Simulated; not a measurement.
Cell and atoms:

```
Cs H
1.0
     6.54169    0.00000    0.00000
     0.00000    6.54169    0.00000
     0.00000    0.00000    6.54169
Cs H
4 4
Direct
  0.00000 0.00000 0.00000
  0.00000 0.50000 0.50000
  0.50000 0.00000 0.50000
  0.50000 0.50000 0.00000
  0.50000 0.00000 0.00000
  0.50000 0.50000 0.50000
  0.00000 0.00000 0.50000
  0.00000 0.50000 0.00000
```

**Describe what this structure looks like.**

The solid is CsH. Space group Fm-3m (No. 225), lattice face-centred cubic. Type of structure: rock salt (NaCl type). One cell contains 4 Cs, 4 H, 8 atoms in all. The neighbours of Cs are six H in an octahedral arrangement at 3.27 Å. Around each H lie six Cs in an octahedral arrangement at 3.27 Å. The bonds build a three-dimensional framework.

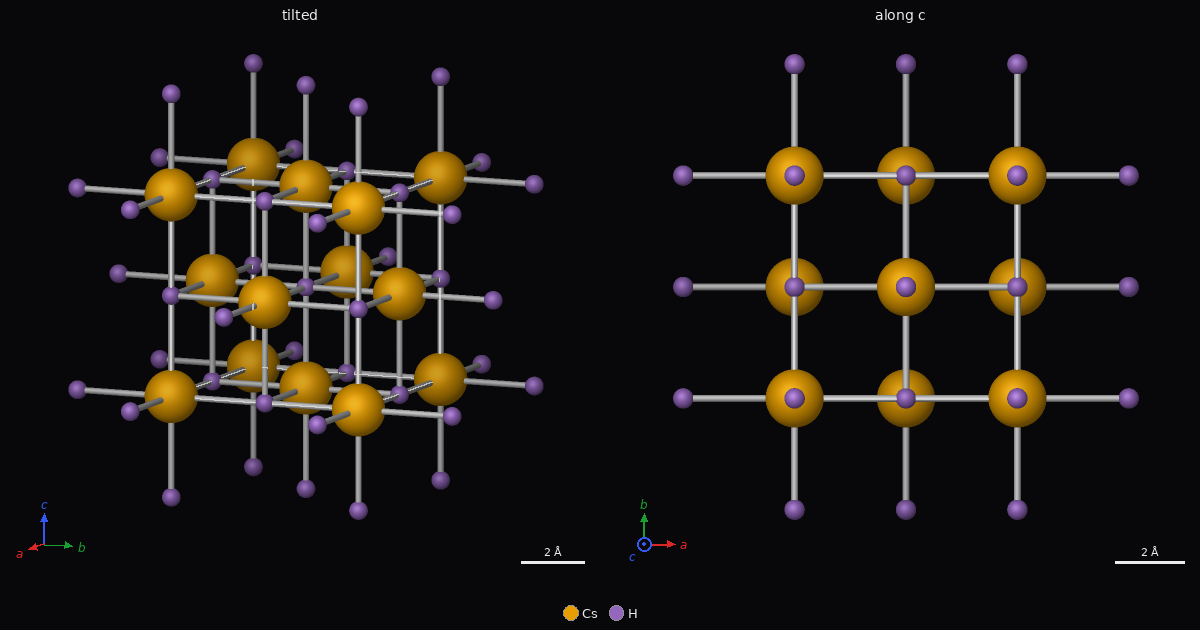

The figure gives a ball-and-stick picture of the atoms, viewed slightly off an axis and along the c axis. The parallelepiped is the conventional unit cell. Some neighbours outside the box are added.

The structure comes from a structure based on an entry of the Crystallography Open Database. The cell was then strained or its atoms displaced on purpose. It was run through an electronic-structure code as a DFT input.

Timing: the r2SCAN single point behind this (2 atoms in its input) needed 2.6 s on 4 threads of Arm Neoverse N1, with a peak memory of 0.52 GiB. Command: `dft run input.yaml --threads 4 --pin off --max-ram 3686MiB --backend cpu --events-out ev --progress --plain --runs-dir out`. The host was shared, and the program was a development build.
